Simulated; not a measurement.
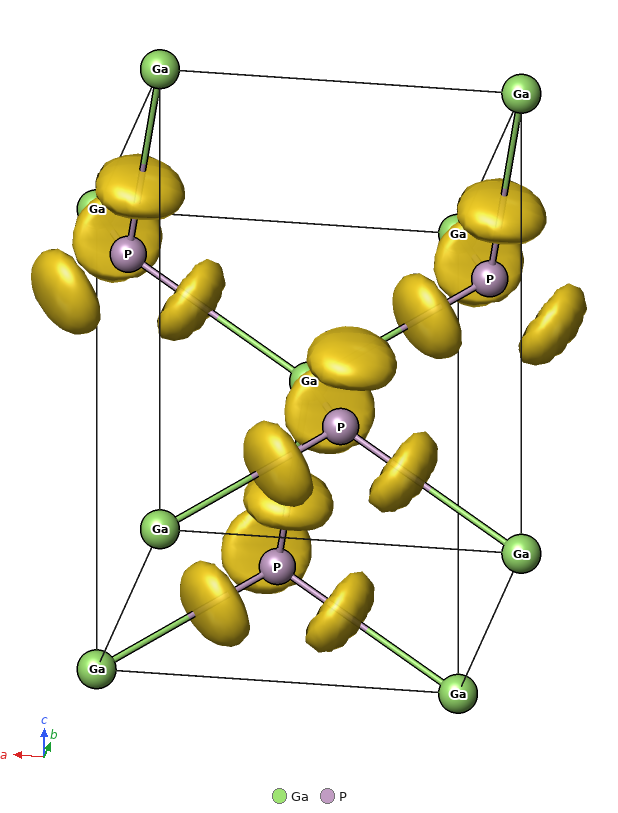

*GaP. Isosurface of the electron localisation function at 0.85 (yellow), seen at an oblique angle. Core shells and regions of very low density are left out. Sticks mark near contacts.*

Space group I-4m2; changed on purpose from its base cell (strain +0.040 along x and y, +0.000 along z, atoms carried along); computed pressure about −3 GPa in this cell.

The calculation used DFT PBE, scalar-relativistic, plane waves, PAW.

Core electrons are frozen (PAW), and the valence fields are smoothed inside the atomic spheres.

Describe the localisation domains.

At this value the surface marks out eight lobes of the valence shell of P pointing towards Ga (polar bonds), counted in one cell of 4 atoms. Any copies at cell faces, edges or corners count once. Profiles from the grid: Ga–P (2.42 Å): the ELF peaks at about 0.90 in the valence shell of P, 0.9 Å from its nucleus, and is about 0.75 at the midpoint.

Does the calculation make it a metal, or give it a gap?

It is gapped, with a Kohn–Sham gap of 1.1 eV at the computed k-points, an upper bound to the gap of this method.

Cost: the PBE single point behind this (2 atoms in its input) took 6.7 s (wall time) on one thread of Intel Xeon at 2.5 GHz (Skylake/Cascade Lake), with a peak memory of 0.36 GiB. Command: `dft run input.yaml --threads 1 --pin off --max-ram 2560MiB --backend cpu --events-out ev --progress --plain --runs-dir out`. The host was shared, and the program was a development build.
